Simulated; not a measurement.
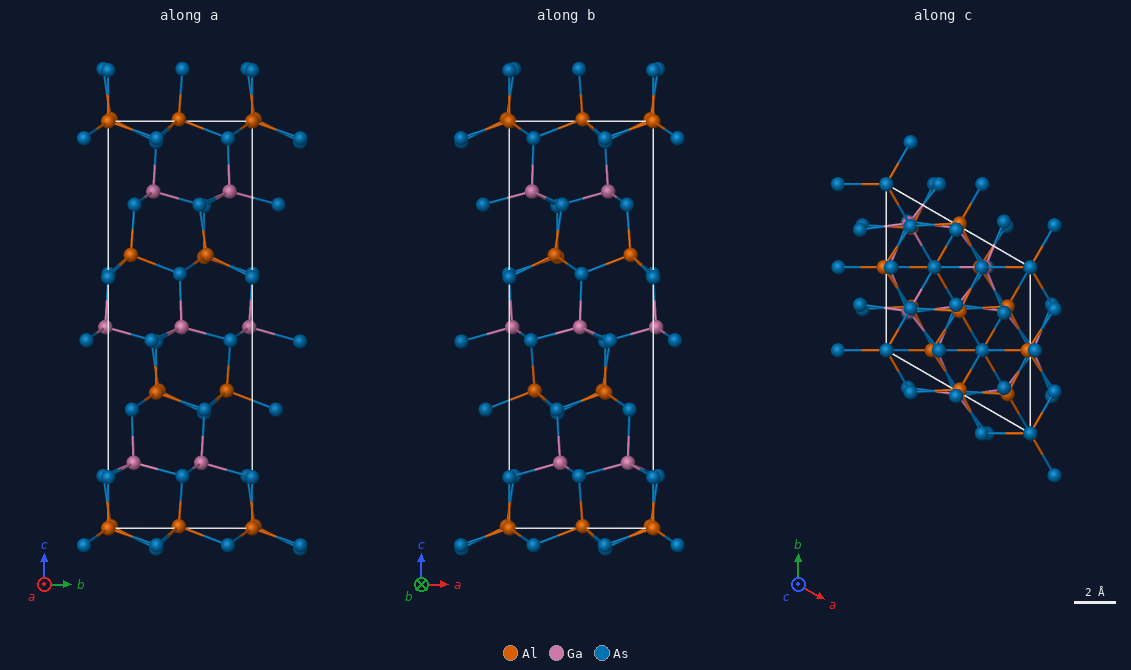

We look at a ball-and-stick model of the crystal along the a axis, along the b axis and along the c axis. One conventional unit cell is framed, with atoms on its boundary repeated. A few atoms beyond the faces are included.

Cell parameters: a = 8.11 Å, b = 8.11 Å, c = 19.87 Å, α = 90.00°, β = 90.00°, γ = 120.00°.

The composition is Al$_{4}$Ga$_{3}$As$_{8}$.

Q: State the lattice type.

A: Rhombohedral (trigonal R) lattice; the crystal system is trigonal.

Q: How many neighbours does Ga have, and of what kind?

A: Four As in a distorted tetrahedral arrangement at about 2.5 to 2.6 Å.

Q: What lies around Al?

A: Four As in a distorted tetrahedral arrangement at about 2.5 to 2.6 Å.

Q: What kind of network do the bonds form?

A: The bonds build a three-dimensional framework.

The initial geometry was a structure listed in the Materials Project. Later steps of the study changed the cell or its atoms. The program was used for an electronic-structure calculation on it.

Cost: the PBE path search behind this (15 atoms in its input) took 5.3 min of wall time on 4 threads of Arm Neoverse V2, with a peak memory of 1.7 GiB. The host was shared with other jobs. The program was a development build.
